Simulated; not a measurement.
```cif
data_structure
_symmetry_space_group_name_H-M 'P 1'
_symmetry_Int_Tables_number 1
_cell_length_a 5.3095
_cell_length_b 5.3095
_cell_length_c 4.2077
_cell_angle_alpha 90.000
_cell_angle_beta 90.000
_cell_angle_gamma 120.000
_cell_volume 102.73
loop_
_atom_site_label
_atom_site_type_symbol
_atom_site_fract_x
_atom_site_fract_y
_atom_site_fract_z
_atom_site_occupancy
Mn1 Mn 0.84829 0.69658 0.25000 1
Mn2 Mn 0.15171 0.84829 0.75000 1
Mn3 Mn 0.30342 0.15171 0.25000 1
Mn4 Mn 0.15171 0.30342 0.75000 1
Mn5 Mn 0.84829 0.15171 0.25000 1
Mn6 Mn 0.69658 0.84829 0.75000 1
Sn1 Sn 0.33333 0.66667 0.25000 1
Sn2 Sn 0.66667 0.33333 0.75000 1
```

Space group P6₃/mmc; changed on purpose from its base cell (volume × 0.97, shape and atoms relaxed); computed pressure about 6 GPa in this cell; the SCF solution may not be the lowest one; the program warned that another magnetic order may lie lower; spin-polarised.

The calculation used DFT PBEsol, scalar-relativistic, plane waves, PAW.

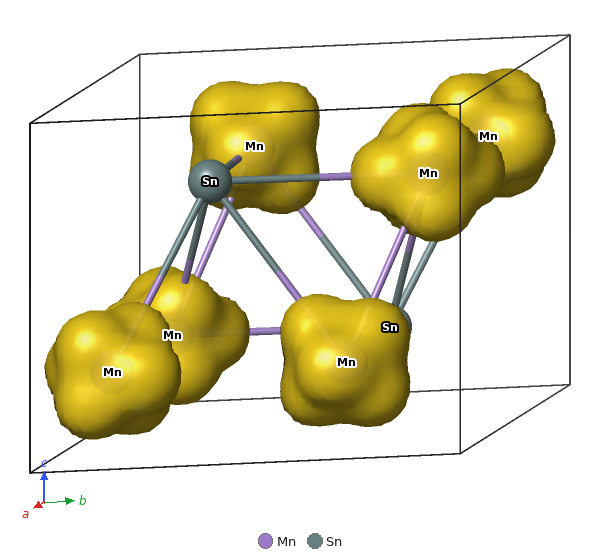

Mn3Sn. Isosurface of the spin density (up minus down) at +0.15 e/Å³ (yellow), seen slightly off an axis. Sticks mark near contacts.

Core electrons are frozen (PAW), and the valence fields are smoothed inside the atomic spheres.

Describe the spin distribution.

The largest spin moments sit on Mn: +1.5 μB (×6) in one cell of 8 atoms, with smaller moments on other sites: Sn (up to −0.05 μB): parallel main moments (a ferromagnetic arrangement) in this solution. The cell of the calculation (8 atoms) carries 9.6 μB of net spin moment.

Timing: a run of the PBEsol fixed-volume relaxation behind this (8 atoms in its input) took 3.7 min (wall time) on 2 threads of Intel Xeon Platinum 8259CL (Skylake/Cascade Lake), with a peak memory of 1.4 GiB. The command was `dft run input.yaml --threads 2 --pin off --max-ram 5120MiB --backend cpu --events-out ev --progress --plain --runs-dir out`. The host was shared, so the time is rough. The program was a development build.
